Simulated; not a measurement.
The coordinates of a crystal:

```xyz
6
Lattice="2.3947 0.0000 0.0000 -1.1973 2.0738 0.0000 0.0000 0.0000 9.5390" Properties=species:S:1:pos:R:3 pbc="T T T"
C     0.0000    1.3826    7.9237
C     0.0000    0.0000    7.9746
C     0.0000    0.0000    1.5644
C     1.1973    0.6913    1.6153
C     1.1973    0.6913    4.7441
C     0.0000    1.3826    4.7949
```

What crystal do these data define?

The element is carbon. It belongs to space group R-3m (No. 166) and has a rhombohedral (trigonal R) lattice. The cell holds six atoms. Each C has three C in a trigonal planar arrangement at 1.38 Å. The contacts within bonding distance build C layers parallel to (001).

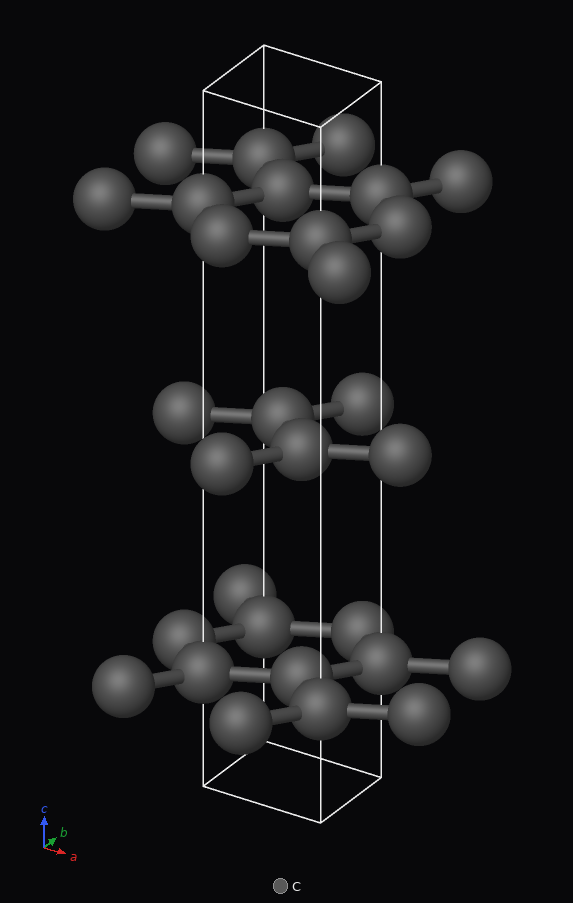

View slightly off an axis, drawn as a ball-and-stick model. The lines enclose the conventional unit cell; boundary atoms appear with their images. Bonds that leave the box are completed with the atoms at their other ends. Colours: carbon dark grey.

Starting structure: a structure as deposited in the Crystallography Open Database. The cell was then strained or its atoms displaced on purpose. It was the input of a calculation with the program.

At this level of theory the cell isn't at rest (compressed, at 27 GPa and forces up to 0.8 eV/Å), so its distances can differ from those at equilibrium, the more so the softer the solid.

Timing: the PBEsol single point behind this (2 atoms in its input) took 2.5 s on one thread (processor not recorded). The program was a development build.
